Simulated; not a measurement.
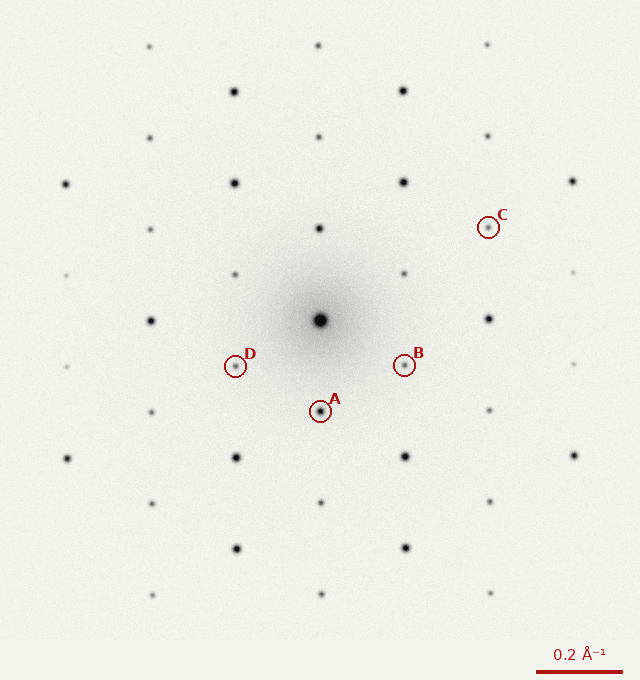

Kinematic zone-axis pattern, calculated for 200 keV electrons with B = 0.3 Å². The zone axis points towards the electron source and the pattern is seen from the source side.

Ti3O5, space group C2/c (No. 15), a = 10.115 Å, b = 5.074 Å, c = 7.182 Å, β = 112.03°. Structure: the input geometry of an electronic-structure calculation (not necessarily at equilibrium).

Spot A is indexed -2 0 0 and spot B -1 -1 0.

**What are the indices of the remaining marked spots?**

C = −2A + 2B = 2 -2 0 (d = 2.231 Å). D = A − B = -1 1 0 (d = 4.462 Å).

**Give [uvw].**

The cross product of A and B is parallel to [001]; every spot obeys hu + kv + lw = 0.

Timing: the run behind this (16 atoms in its input) took 3.5 s on 2 threads of Arm Neoverse V2, with a peak memory of 0.58 GiB. The host was shared with other jobs. The program was a development build.
